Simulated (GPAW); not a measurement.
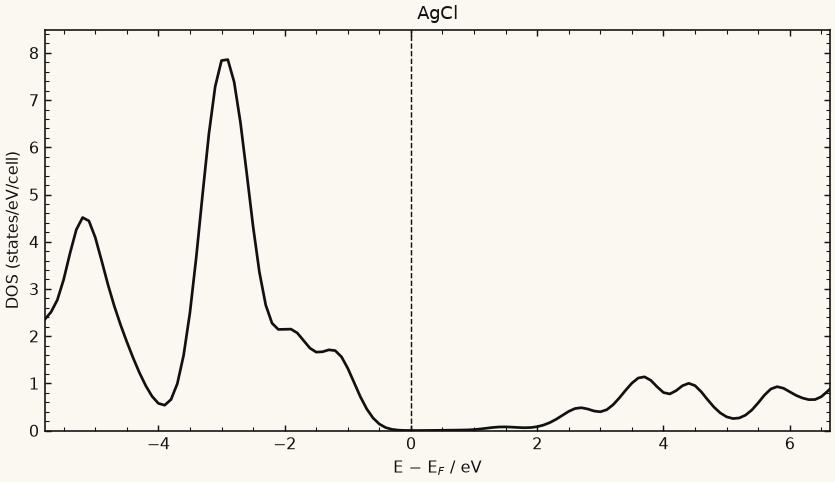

Density of states. Energies are counted from the Fermi level. The DOS curve is built from the levels of the k mesh with Gaussians 0.55 eV wide, which also blur the band edges; ripples of that width can come from the mesh.

System: rocksalt AgCl, space group Fm-3m (No. 225), 2 atoms in the primitive cell.

```xyz
2
Lattice="0.0000 2.7350 2.7350 2.7350 0.0000 2.7350 2.7350 2.7350 0.0000" Properties=species:S:1:pos:R:3 pbc="T T T"
Ag    0.0000    0.0000    0.0000
Cl    2.7350    2.7350    2.7350
```

GPAW 26.7.0; r2SCAN, GPAW PAW data sets (gpaw-data 1.2.1), no spin polarisation, no spin-orbit coupling, 8×8×8 k mesh, 600 eV cutoff.

### Metal or insulator, going by the density of states?

There is a gap; over the k points computed it is 1.43 eV (indirect; the smallest direct gap on the k mesh is 3.87 eV).

### Where is the tallest peak of the filled states in the window?

Within the window shown, the tallest peak of the filled states lies 2.1 eV under the valence-band top, at about 7.9 states per eV and cell.

The PAW data sets were made with another functional. LDA, GGA and most meta-GGA functionals understate gaps.

Cost: the r2SCAN band structure behind this (2 atoms in its input) took 2.2 min on one thread of Arm Neoverse V2. The host was shared, so the time is rough.
